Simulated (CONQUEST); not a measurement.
## Energy of AlGaP2 along an even scaling of the cell

System: AlGaP2 (4 atoms in the cell).
Method: Kohn-Sham DFT of a periodic cell, PBEsol, PseudoDojo NC PBEsol, no spin polarisation (CONQUEST 1.3).

The 7 runs differ only in the geometry, by an even scaling of the cell at fixed fractional positions. The structure derives from a Materials Project entry.

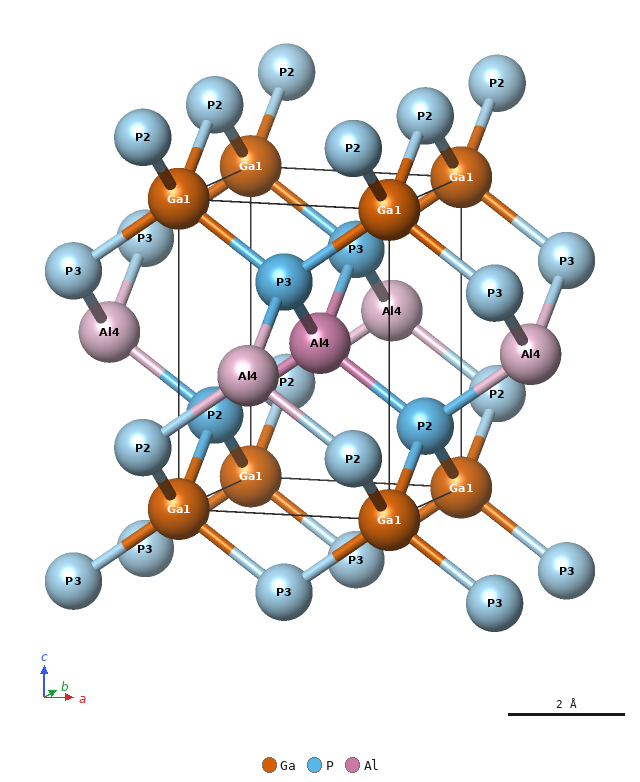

Figure 1. The structure of run 4 (ball-and-stick view of the cell of the calculation, seen slightly off an axis; neighbours outside the cell are drawn fainter; atoms are numbered from 1 in the order of the input). An atom can appear more than once, as a periodic image.

### Input of run 4
```
IO.Title AlGaP2
IO.Coordinates coords.dat
IO.FractionalAtomicCoords T
IO.Iprint 2
IO.Iprint_init 1
General.NumberOfSpecies 3
General.PseudopotentialType hamann
AtomMove.TypeOfRun static
AtomMove.FullStress T
Grid.PointsAlongX 40
Grid.PointsAlongY 40
Grid.PointsAlongZ 60
DM.SolutionMethod diagon
Diag.MPMesh T
Diag.GammaCentred T
Diag.MPMeshX 7
Diag.MPMeshY 7
Diag.MPMeshZ 5
Diag.kT 0.00183747
minE.SCTolerance 1e-6
SC.MaxIters 100
IO.AtomChargeOutput T
%block ChemicalSpeciesLabel
1 69.720 Ga
2 30.970 P
3 26.980 Al
%endblock
```

Command:
```bash
OMP_NUM_THREADS=1 Conquest
```

Lattice vectors (Å) and fractional positions of run 4:
```
   3.865492    0.000000    0.000000
   0.000000    3.865492    0.000000
   0.000000    0.000000    5.455608
Ga  0.000000  0.000000  0.000000
P   0.000000  0.500000  0.250391
P   0.500000  0.000000  0.749609
Al  0.500000  0.500000  0.500000
```

Run 3 has the same physical settings and fractional positions; its lattice vectors (Å) are:
```
   3.839549    0.000000    0.000000
   0.000000    3.839549    0.000000
   0.000000    0.000000    5.418992
```

### Results, with one run withheld

```csv
run,volume per atom (Å³),"free energy per atom, from the lowest run given (meV)",pressure (GPa),gap on the mesh (eV)
1,19.157,26.98,6.87,1.34
2,19.564,12.44,4.58,1.38
3,19.972,?,?,?
4,20.379,0.00,0.56,1.45
5,20.787,0.66,−1.05,1.48
6,21.195,5.17,−2.55,1.51
7,21.602,13.60,−4.02,1.54
```

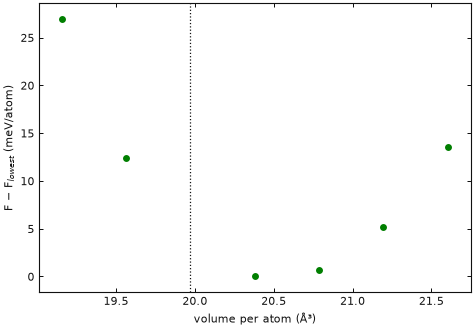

Figure 2. Free energy per atom of the runs given; the dotted line marks run 3.

What should run 3 give?

A cubic polynomial in V^(−2/3) (the Birch–Murnaghan form), fitted to the 6 runs given, misses them by at most 0.14 meV per atom. With x = V^(−2/3) − 0.13387 Å⁻², it reads F = −0.19373 + 593.89 x + 6.9176e+05 x² + 1.999e+06 x³ (meV per atom). At run 3 it gives 3.70 meV per atom, and the run itself gives 3.69. The slope of the fit gives a pressure −dF/dV of 2.44 GPa there, and the run prints 2.40 GPa. The fit has its minimum at 20.515 Å³ per atom, where V d²F/dV² gives 85.2 GPa. Cell shape and fractional positions are held, so this is the stiffness under even scaling; the relaxed bulk modulus wasn't computed. The gap on the mesh goes, without turning, from 1.34 eV in run 1 to 1.54 eV in run 7; run 3 has 1.42 eV. These are gaps of this functional on this mesh, which can miss the band edges; they aren't the measured gap.

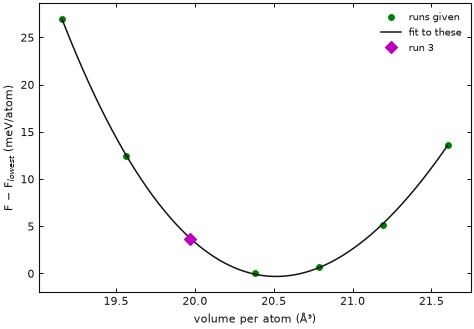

Figure 3. The fit and the withheld run.

### Some lines of the output (run 3)
```
[...]
    Job title: AlGaP2
      Using Fermi-Dirac smearing
          DFT Total Energy                 :       -92.534644177638583 Ha
          DFT Total Energy                 :       -92.557068084793826 Ha
          DFT Total Energy                 :       -92.557818575891034 Ha
          DFT Total Energy                 :       -92.558190107581183 Ha
          DFT Total Energy                 :       -92.558606628130988 Ha
          DFT Total Energy                 :       -92.558606745865220 Ha
          DFT Total Energy                 :       -92.558606748185042 Ha
      |* DFT total energy        =       -92.558606748185042 Ha
    force: Average pressure:      2.39805669 GPa
```

Notes: With a small basis of atomic orbitals these values can differ much from converged plane-wave results.

Time and hardware: 7 timed runs behind this (PBEsol equation of state) took 41 to 45 s of wall time each (median 42 s), on one thread of Intel Xeon 6975P-C (Granite Rapids). The hosts were shared with other jobs, which can slow a run.
